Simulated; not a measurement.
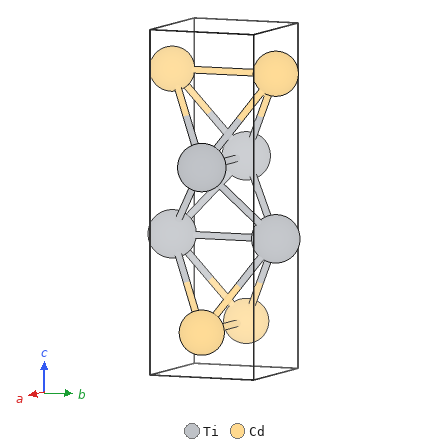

System: TiCd, space group P4/nmm (No. 129). The picture shows the conventional cell.

Structure:
```yaml
crystal:
  lattice:
    - [2.90400, 0.00000, 0.00000]
    - [0.00000, 2.90400, 0.00000]
    - [0.00000, 0.00000, 8.95400]
  atoms:
    - { symbol: Ti, position: [0.00000, 0.50000, 0.60800] }
    - { symbol: Ti, position: [0.50000, 0.00000, 0.39200] }
    - { symbol: Cd, position: [0.00000, 0.50000, 0.13000] }
    - { symbol: Cd, position: [0.50000, 0.00000, 0.87000] }
```

One of the inputs:
```
crystal:
  lattice:
    - [2.9232323486, 0.0, 0.0]
    - [0.0, 2.9232323486, 0.0]
    - [0.0, 0.0, 9.0132997414]
  atoms:
    - { symbol: Ti, position: [0.0, 0.5, 0.608] }
    - { symbol: Ti, position: [0.5, 0.0, 0.392] }
    - { symbol: Cd, position: [0.0, 0.5, 0.13] }
    - { symbol: Cd, position: [0.5, 0.0, 0.87] }
kpoints:
  mp_grid: { grid: [11, 11, 4] }
scf:
  occupations: { method: fermi_dirac, width: 0.08 }
hamiltonian:
  xc: pbesol
  pseudopotentials: { kind: all_electron, datasets: crystal }
output:
  forces: true
  stress: true
  eigenvalues: true
  efg: { contact_densities: true }
```

Command:
```bash
dft run input.yaml --threads 1 --pin off --max-ram 4096MiB --backend cpu --events-out ev --progress --plain --runs-dir out
```

Method: periodic Kohn-Sham DFT of a crystal at fixed atoms, scaled to the stated factor times the given cell; pressure positive in compression. Level: PBEsol.

method all-electron PAW; relativity scalar; k mesh 11×11×4; occupations Fermi–Dirac; smearing width 0.08 eV; nucleus Gaussian.

V(given) is 18.88 Å³/atom.

What does the calculation give for the pressure against V/V(given)? The V/V(given) takes the values 0.96, 0.99, 1.02, 1.06.

The pressure falls from 0.592 GPa at V/V(given) 0.96 to −7.600 GPa at 1.06, and changes sign near 0.97.

```json
{"V/V(given)": "0.96", "pressure (GPa)": "0.592"}
{"V/V(given)": "0.99", "pressure (GPa)": "-2.376"}
{"V/V(given)": "1.02", "pressure (GPa)": "-4.875"}
{"V/V(given)": "1.06", "pressure (GPa)": "-7.600"}
```

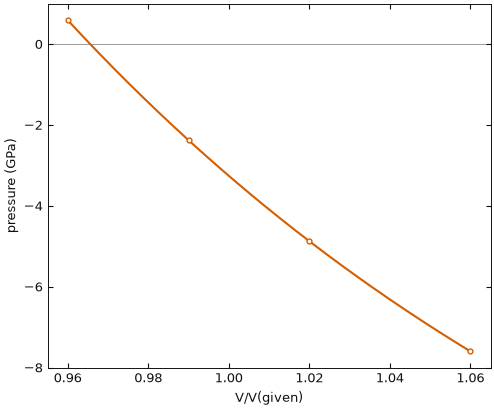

Keep in mind: field gradient without spin-orbit coupling on heavy atoms; no gap: field gradients move with the k mesh; shape and atomic fractions are frozen while scaling, which makes layered, chain and framework solids too stiff.

Time and hardware: 4 timed runs behind this (inputs of 4 atoms) needed 20 to 23 s of wall time each, on one thread of Arm Neoverse V1. The hosts were shared with other jobs. The program was a development build.
